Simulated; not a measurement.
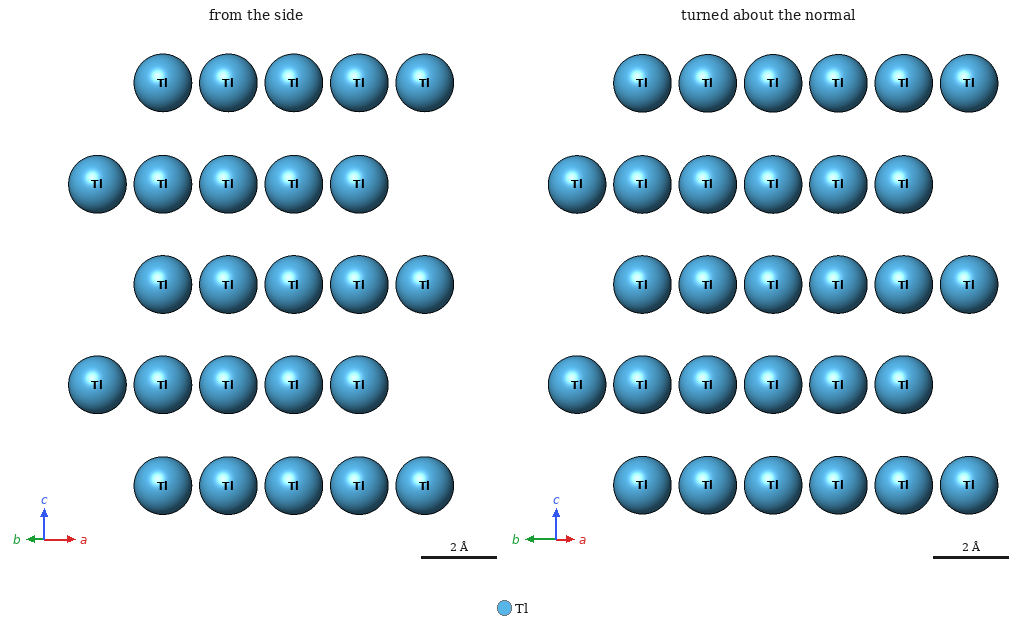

A spheres-only picture of a periodic slab, seen from the side and turned about the normal. The surface normal points up in side views; the vacuum is left out. 2×3 cells are drawn in the plane, with atoms at the edges repeated.

The cell holds 5 Tl. The slab was cut from bulk Tl (P6_3/mmc).

What height do the atoms span?

About 11 Å from the lowest to the highest atom.

Go down through the slab and list the planes.

Five planes: Tl / Tl / Tl / Tl / Tl.

Give the Miller indices of the face.

(0 0 1).

The numbers come from DFT PBEsol, scalar-relativistic, plane waves, PAW, using wavefunction cutoff 420 eV, k-points on a 9×9×1 grid, Gaussian smearing of 0.1 eV, no spin polarisation.

Predict the work functions of both surfaces.

3.60 eV on both faces.

The structure was taken from a structure based on an entry of the Crystallography Open Database, from which, or from its relaxed cell, a slab was cut. The atoms were relaxed in a fixed cell with DFT PBEsol, scalar-relativistic, plane waves, PAW, but for two held in place.

Time and hardware: the PBEsol relaxation behind this (5 atoms in its input) needed 22 s of wall time on one thread (processor not recorded). The program was a development build.
